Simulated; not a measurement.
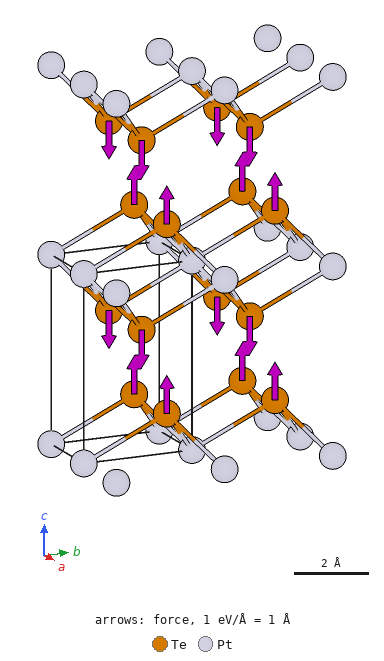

Starting geometry of solid Te2Pt (set up in P-3m1) (coarse preliminary run) with the computed forces as purple arrows. The picture is a ball-and-stick view of the cell of the calculation, repeated 2 × 2 × 2 with one cell outlined, seen slightly off an axis.

Level of theory: DFT PBE+D3(BJ), scalar-relativistic, plane waves, PAW.

Input
```yaml
crystal:
  lattice:
    - [4.01, 0.0, 0.0]
    - [-2.005, 3.4727618692, 0.0]
    - [0.0, 0.0, 5.201]
  atoms:
    - { symbol: Te, position: [0.3333333333, 0.6666666667, 0.25] }
    - { symbol: Te, position: [0.6666666667, 0.3333333333, 0.75] }
    - { symbol: Pt, position: [0.0, 0.0, 0.0] }
basis:
  ecutwfc: 420
kpoints:
  mp_grid: { grid: [6, 6, 4] }
hamiltonian:
  xc: pbe
  dispersion: d3bj
scf:
  occupations: { method: gaussian, width: 0.1 }
output:
  forces: true
  stress: true
  eigenvalues: true
relax:
  adjacent_minimum: "off"
  f_tol: 0.05
  max_steps: 70
  cell: { stress_tol: 0.5 }
```

Command:
```bash
dft run input.yaml --threads 2 --pin off --max-ram 5120MiB --backend cpu --events-out ev --progress --plain --runs-dir out
```

What follows when this structure is relaxed?

It isn't relaxed: the largest force vector, on Te atoms, is 1.07 eV/Å. The atoms end up moving mostly along the starting forces (cosine between the two patterns 1.00). The energy falls by 92.2 meV per cell of the calculation in 2 accepted moves (4 points after the start). Largest force component: 1.1 eV/Å at the start, 0.02 eV/Å at the end. Pressure: 4.83 GPa at the start and −0.14 GPa at the end. The line search rejected the trial step at point 1 of the run, counted from 0. At 1 point the geometry stayed and the basis and grid were re-selected for the new cell (energy shift of 0.2 meV per cell of the calculation at most each time). The largest moves relative to the cell, 0.074 Å, are those of Te1 and Te2. Te2 goes along −c. Pt stays in place. The drawn cell changes as follows: a = b 4.010 → 4.053 Å (+1.1 %), c 5.201 → 5.133 Å (−1.3 %); the volume changes by +0.8 %. Among the contacts that change: Te1–Pt3 2.655 → 2.705 Å. The space group stays P-3m1 (No. 164).

Timing: the PBE+D3(BJ) cell relaxation behind this (3 atoms in its input) took 8.4 s on 2 threads of Arm Neoverse V1, with a peak memory of 0.39 GiB. The host was shared with other jobs. The program was a development build.
